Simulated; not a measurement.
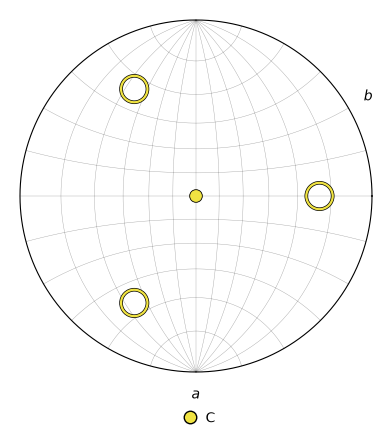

Crystal: C, the geometry relaxed with DFT PBE, scalar-relativistic, plane waves, PAW; the starting structure was generated, so it need not be a known form of this composition. Directions from one carbon atom at (1/3, 2/3, 0.063) to its bonded neighbours, in stereographic projection down c (filled: above the plane of the page or in it, open: below). All values are computed from the atomic coordinates in the standard setting (tolerance 0.002 Å).

Neighbours are counted up to 1.76 Å for C.

```
C
1.0
     2.51162    0.00000    0.00000
    -1.25581    2.17512    0.00000
     0.00000    0.00000    4.18018
C
4
Direct
  0.33333 0.66667 0.06273
  0.66667 0.33333 0.56273
  0.33333 0.66667 0.43727
  0.66667 0.33333 0.93727
```

**How many neighbours are there, and at what angles?**

4: 3 C at 1.54 Å, 1 C at 1.57 Å. Angles between bonds: 109° (3×), 110° (3×).

**What is the site's symmetry in the crystal?**

Point group 3m (C3v), order 6: one threefold axis, three mirror planes. In P6_3/mmc, No. 194 this is Wyckoff position 4f.

Time and hardware: a run of the PBE cell relaxation behind this (4 atoms in its input) took 2.4 s of wall time on one thread of Intel Xeon 6975P-C (Granite Rapids), with a peak memory of 0.32 GiB. The host was shared, so the time is rough. The program was a development build.
